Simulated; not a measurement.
System: LaOF, space group P4/nmm (No. 129).

Input of the run:
```
crystal:
  lattice:
    - [4.0402420229, 0.0, 0.0]
    - [0.0, 4.0402420229, 0.0]
    - [0.0, 0.0, 5.7779886511]
  atoms:
    - { symbol: La, position: [0.0, 0.5, 0.716100881] }
    - { symbol: La, position: [0.5, 0.0, 0.283899119] }
    - { symbol: O, position: [0.0, 0.0, 0.5] }
    - { symbol: O, position: [0.5, 0.5, 0.5] }
    - { symbol: F, position: [0.0, 0.0, 0.0] }
    - { symbol: F, position: [0.5, 0.5, 0.0] }
kpoints:
  mp_grid: { grid: [6, 6, 4] }
hamiltonian:
  xc: pbesol
scf:
  occupations: { method: fixed }
phonons:
  method: dfpt
  dielectric: true
  qpoints: [[0, 0, 0]]
  rigid_motions: translations
```

Command:
```bash
dft run input.yaml --threads 2 --pin off --max-ram 29491MiB --backend cpu --events-out ev --progress --plain --runs-dir out
```

Method: perturbation theory at the zone centre of a relaxed insulator, optical modes (intensities summed over a level), dielectric tensors and Born charges, a negative frequency is imaginary, spin-unpolarised plane waves. Level: PBEsol.

```tsv
setting	value
periodic directions	3
potentials	PAW
wave cutoff	420 eV
k mesh	6×6×4
```

What does the calculation give for the infrared spectrum of the zone-centre phonons?

The strongest infrared line is at 294.1 cm⁻¹, followed by 221.9 (32 % of it), 158.2 (20 % of it) and 486.9 (7 % of it).

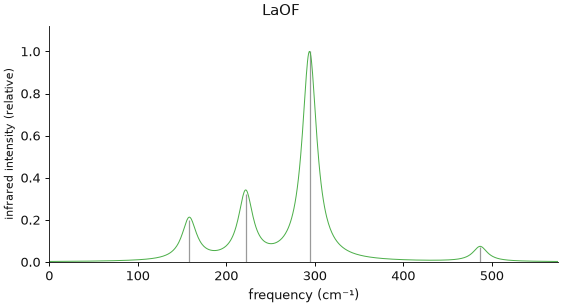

Lines are broadened by Lorentzians of 20 cm⁻¹ full width; the spectrum is scaled to its strongest line. These are zero-field (TO) frequencies; inactive modes don't show.

Time and hardware: the PBEsol phonon run behind this took 81 s on 2 threads of AMD EPYC 7R13 (Zen 3), with a peak memory of 1.2 GiB. The host was shared with other jobs. The program was a development build.
